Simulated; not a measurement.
System: BaTiO₃, space group Amm2 (No. 38).

Structure:
```
CELL_PARAMETERS angstrom
4.00822 0.00000 0.00000
0.00000 2.87328 2.88592
0.00000 -2.87328 2.88592
ATOMIC_POSITIONS crystal
Ba 0.00000 0.00808 0.00808
Ti 0.50000 0.51971 0.51971
O 0.00000 0.49163 0.49163
O 0.50000 0.49381 0.98300
O 0.50000 0.98300 0.49381
```

Calculation: one atom of a crystal moved over a plane, all else fixed, by plane-wave density functional theory with PAW datasets, free energies less that of the undisturbed cell. Level: PBE+U, no spin polarisation.

- wave cutoff: 420 eV
- k mesh: 6×6×6
- occupations: Gaussian
- smearing width: 0.05 eV
- k shift: (0, 0, 0) (mesh steps)
- start: relaxed
- moved atom: 3
- direction 1: (0, 1, 0) (Cartesian unit vector)
- direction 2: (0, 0, 1) (Cartesian unit vector)

What does the calculation give for the map of the energy change over displacement d2 and displacement d1? The grid: displacement d2 −0.45, −0.225, 0, 0.225, 0.45 Å; displacement d1 −0.45, −0.225, 0, 0.225, 0.45 Å.

At the origin the energy is lower than all eight neighbouring grid points, so a minimum lies at or close to the given structure. The energy change is least, 0.00 eV/cell, at displacement d2 of 0 Å and displacement d1 of 0 Å, and largest, 1.17 eV/cell, at displacement d2 of −0.45 Å and displacement d1 of −0.45 Å (and at equivalent points).

Energy change (eV/cell); rows displacement d1 (Å), columns displacement d2 (Å):
```
        -0.45  -0.225     0  0.225  0.45
 -0.45   1.17    0.69  0.56   0.69  1.05
-0.225   0.78    0.27  0.13   0.26  0.63
     0   0.66    0.14  0.00   0.13  0.51
 0.225   0.78    0.27  0.13   0.26  0.63
  0.45   1.17    0.69  0.56   0.69  1.05
```

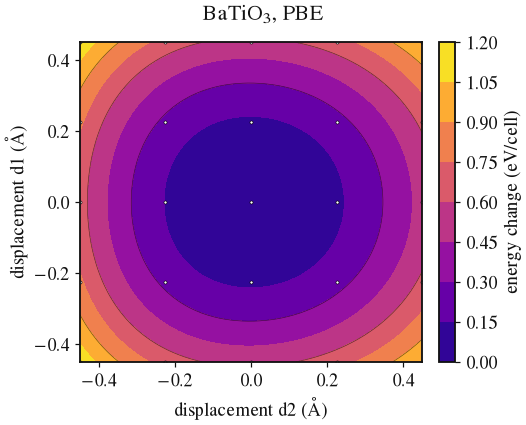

Time and hardware: 15 of the runs behind this (PBE+U single point; inputs of 5 atoms) took 7.7 to 17 s of wall time each (median 12 s), on 1 to 2 threads of Arm Neoverse V2. Launch command of the longest: `dft run input.yaml --threads 1 --pin off --max-ram 2560MiB --backend cpu --events-out ev --progress --plain --runs-dir out`. The hosts were shared, and the program was a development build.
